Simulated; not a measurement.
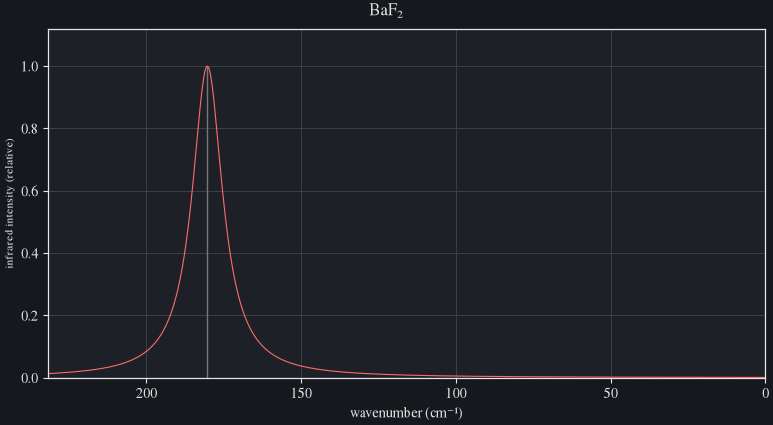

The plot gives the computed infrared spectrum of the zone-centre phonons for BaF₂, space group Fm-3m (No. 225). Lines are broadened by Lorentzians of 12 cm⁻¹ full width; the spectrum is scaled to its strongest line. These are zero-field (TO) frequencies; inactive modes don't show.

The given structure:
```xyz
3
Lattice="0.0000 3.0687 3.0687 3.0687 0.0000 3.0687 3.0687 3.0687 0.0000" Properties=species:S:1:pos:R:3 pbc="T T T"
Ba    0.0000    0.0000    0.0000
F     1.5344    1.5344    1.5344
F     4.6031    4.6031    4.6031
```

How it was computed, with an electronic-structure code: infrared-active and silent optical phonons at the zone centre of an insulator with atoms at rest in the given cell, intensity summed over the level, zero macroscopic field, imaginary frequencies are negative; PAW. Level: PBEsol, no spin polarisation.

wave cutoff 420 eV; k mesh 6×6×6; occupations fixed; pressure 0 GPa.

Which are the strongest infrared lines?

The strongest infrared line is at 180.3 cm⁻¹, the only infrared-active level.

The computed values:

| frequency (cm⁻¹) | degeneracy | infrared ((D/Å)²/amu) |
| --- | --- | --- |
| 180.3 | 3 | 16 |
| 241.2 | 3 | 0 |

Time and hardware: the PBEsol phonon run behind this took 21 s of wall time on one thread of Arm Neoverse V1, with a peak memory of 0.48 GiB. Launch command: `dft run input.yaml --threads 1 --pin off --max-ram 4096MiB --backend cpu --events-out ev --progress --plain --runs-dir out`. The host was shared, so the time is rough. The program was a development build.
